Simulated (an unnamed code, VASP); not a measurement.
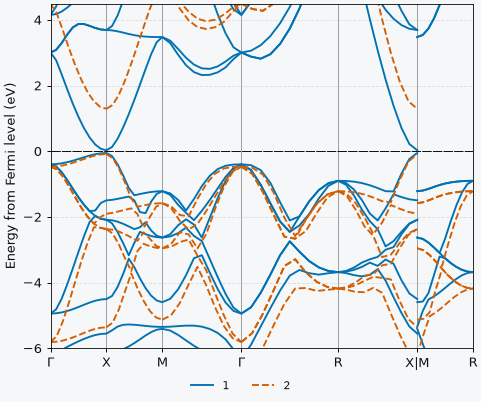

Band structures of SrB₆, space group Pm-3m (No. 221), 7 atoms in the cell (cubic a = 4.190 Å), by two methods on the same cell. Each is counted from its own Fermi level.

Q: Which curve is which? The methods: PBE0 (VASP), PBEsol (unnamed code).

A: 1 is PBEsol (unnamed code); 2 is PBE0 (VASP). PBEsol (unnamed code) gives a gap of 0.08 eV along the path and PBE0 (VASP) gives a gap of 1.38 eV along the path.

Settings. PBEsol (unnamed code): unnamed-code PAW, no spin polarisation, no spin-orbit coupling, 6×6×6 k mesh, 420 eV cutoff, Fermi-Dirac smearing of 0.05 eV (unnamed code). PBE0 (VASP): VASP PAW PBE potentials, release 64 (Sr_sv, B), no spin polarisation, no spin-orbit coupling, 4×4×4 k mesh, 520 eV cutoff, Gaussian smearing of 0.02 eV (VASP).

The two runs differ in program as well. The PAW data sets were made with another functional. LDA, GGA and most meta-GGA functionals understate gaps. PBE0 (VASP): the k mesh is thin for exact exchange.

How long it took:

- unnamed code: 2.2 s of wall time on 4 threads of an AMD EPYC 7R43 (Zen 3), started by `dft run input.yaml --threads 4 --pin off --max-ram 11264MiB --backend cpu --events-out ev --progress --plain --runs-dir out`.

Each run was timed once on a host shared with other jobs, which can slow it. A time includes anything else that the run computed. The unnamed code was a development build.
